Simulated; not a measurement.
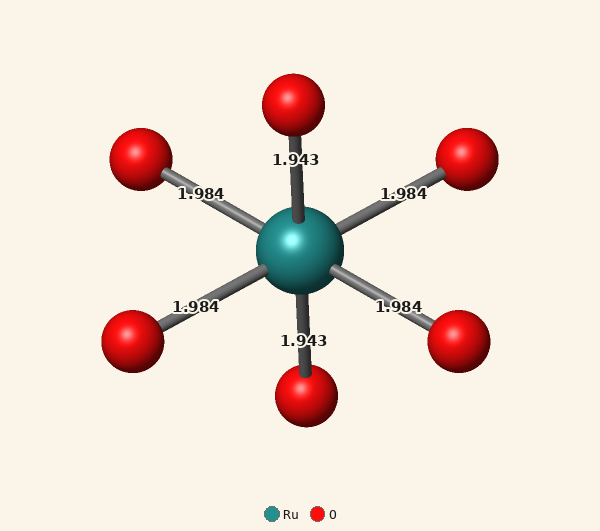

The surroundings of site Ru1 (at 0.000, 0.000, 0.000) in RuO₂ (P4_2/mnm), with bond lengths in Å.

The cell is taken from a calculation's input that goes back to an entry of the Crystallography Open Database (an earlier step may have relaxed or displaced it).

```
Ru O
1.0
     4.49190    0.00000    0.00000
     0.00000    4.49190    0.00000
     0.00000    0.00000    3.10660
Ru O
2 4
Direct
  0.00000 0.00000 0.00000
  0.50000 0.50000 0.50000
  0.30580 0.30580 0.00000
  0.19420 0.80580 0.50000
  0.69420 0.69420 0.00000
  0.80580 0.19420 0.50000
```

Bond valence s = exp((R0 − d)/b), R0 fitted to published crystal structures with b = 0.37 Å; R0 in Å: Ru4+–O 1.838.

> Calculate the bond-valence sum of Ru1 from the bonds drawn.

2 × 0.753 + 4 × 0.674 = 4.20 v.u., against a formal valence of 4: overbonded (bonds short for this ion) by 0.20.

> And over the whole structure?

| site | x, y, z | formal valence | bond-valence sum | difference |
| --- | --- | --- | --- | --- |
| Ru1 | 0.000, 0.000, 0.000 | +4 | 4.32 | 0.32 |
| O1 | 0.306, 0.306, 0.000 | −2 | 2.16 | 0.16 |

These sums include all anions within 5 Å. The global instability index (root mean square of the differences over all atoms) is 0.23 v.u.: above 0.2, which by the usual rule of thumb marks a strained structure, or a parameter that doesn't suit the bond. The cell was not relaxed for this table, and a volume that is off by a few per cent shifts all sums together.

Time and hardware: the run behind this (6 atoms in its input) took 90 s (wall time) on 2 threads of Intel Xeon Platinum 8488C (Sapphire Rapids), with a peak memory of 0.92 GiB. Command: `dft run input.yaml --threads 2 --pin off --max-ram 6144MiB --backend cpu --events-out ev --progress --plain --runs-dir out`. The host was shared, so the time is rough. The program was a development build.
